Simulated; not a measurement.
This input was run:

```yaml
crystal:
  lattice:
    - [2.6754450381, 1.5446689129, 4.7414820938]
    - [-2.6754450381, 1.5446689129, 4.7414820938]
    - [0.0, -3.0893378259, 4.7414820938]
  atoms:
    - { symbol: Sn, position: [0.501844, 0.501844, 0.501844] }
    - { symbol: Sn, position: [0.001844, 0.001844, 0.001844] }
    - { symbol: Zn, position: [0.784072, 0.784072, 0.784072] }
    - { symbol: Zn, position: [0.284072, 0.284072, 0.284072] }
    - { symbol: O, position: [0.392769, 0.107106, 0.712808] }
    - { symbol: O, position: [0.712808, 0.392769, 0.107106] }
    - { symbol: O, position: [0.107106, 0.712808, 0.392769] }
    - { symbol: O, position: [0.212808, 0.607106, 0.892769] }
    - { symbol: O, position: [0.607106, 0.892769, 0.212808] }
    - { symbol: O, position: [0.892769, 0.212808, 0.607106] }
hamiltonian:
  xc: r2scan
  pseudopotentials: { kind: paw }
kpoints:
  mp_grid: { grid: [6, 6, 6] }
  band_path:
    path:
      - [[0.0, 0.0, 0.0], [0.5, 0.0, 0.0], [0.5, 0.2374207199, -0.2374207199]]
      - [[0.7625792801, 0.5, 0.2374207199], [0.5, 0.5, 0.5], [0.0, 0.0, 0.0], [0.3687103599, 0.0, -0.3687103599]]
      - [[0.6312896401, 0.3687103599, 0.0], [0.5, 0.5, 0.0], [0.6312896401, 0.6312896401, 0.2374207199], [0.5, 0.5, 0.5]]
      - [[0.5, 0.0, 0.0], [0.7625792801, 0.3687103599, 0.3687103599]]
    npoints: 10
scf:
  occupations: { method: fermi_dirac, width: 0.05 }
  n_extra_bands: 25
output:
  forces: true
  stress: true
  eigenvalues: true
  fatbands: false
```

System: ZnSnO₃, space group R3c (No. 161), 10 atoms in the primitive cell.

Computed with an electronic-structure code: r2SCAN, built-in PAW, no spin polarisation, no spin-orbit coupling, 6×6×6 k mesh, 500 eV cutoff, Fermi-Dirac smearing of 0.05 eV.

What does the calculation give for the electronic structure? The path is Γ–L–B1|B–Z–Γ–X|Q–F–P1–Z|L–P.

A semiconductor. The gap along this path is 1.64 eV and direct: both edges lie at Γ. Two bands meet at the valence-band top at Γ: it is doubly degenerate (spin aside). The top valence band spans 0.3 eV and the lowest conduction band 3.8 eV; the flat valence band points to heavy, poorly mobile holes. The direct gaps are 5.51 eV at P, 5.17 eV at F and 4.98 eV at Z.

The PAW data sets were made with another functional. LDA, GGA and most meta-GGA functionals understate gaps. The cell is at −8 GPa in this functional. The cell comes from a database of computed structures, and whether it is the stable form of this composition wasn't checked. In reduced coordinates of the cell that was run, L is (0.5, 0, 0), B1 is (0.5, 0.237, −0.237), B is (0.763, 0.5, 0.237), Z is (0.5, 0.5, 0.5), X is (0.369, 0, −0.369), Q is (0.631, 0.369, 0), F is (0.5, 0.5, 0), P1 is (0.631, 0.631, 0.237) and P is (0.763, 0.369, 0.369).

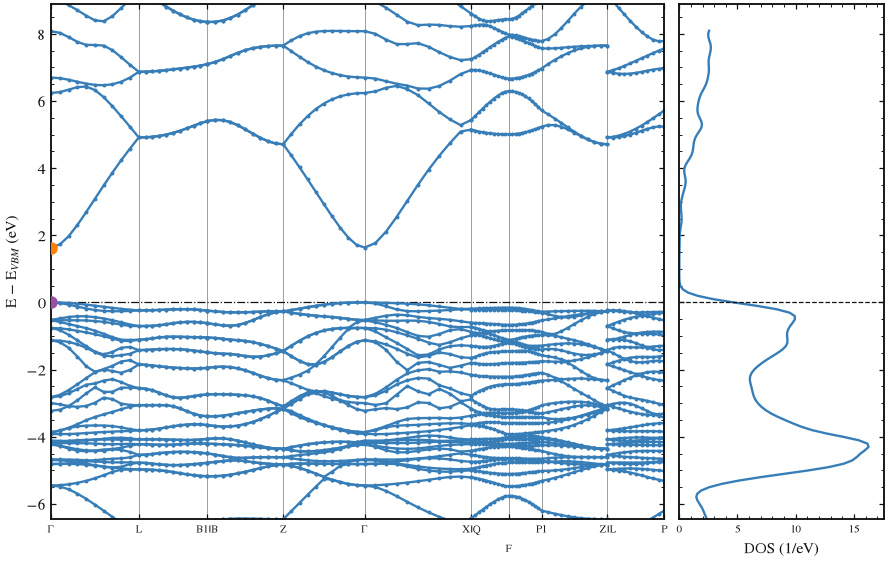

Band structure and density of states. Energies are counted from the top of the valence band. The DOS curve is built from the levels of the k mesh with Gaussians 0.55 eV wide, which also blur the band edges; ripples of that width can come from the mesh.

The r2SCAN band structure behind this (10 atoms in its input) took 48 s (wall time) on 4 threads of Intel Xeon at 2.5 GHz (Skylake/Cascade Lake), with a peak memory of 1.1 GiB. Command: `dft run input.yaml --threads 4 --pin off --max-ram 11264MiB --backend cpu --events-out ev --progress --plain --runs-dir out`. The host was shared, and the program was a development build.
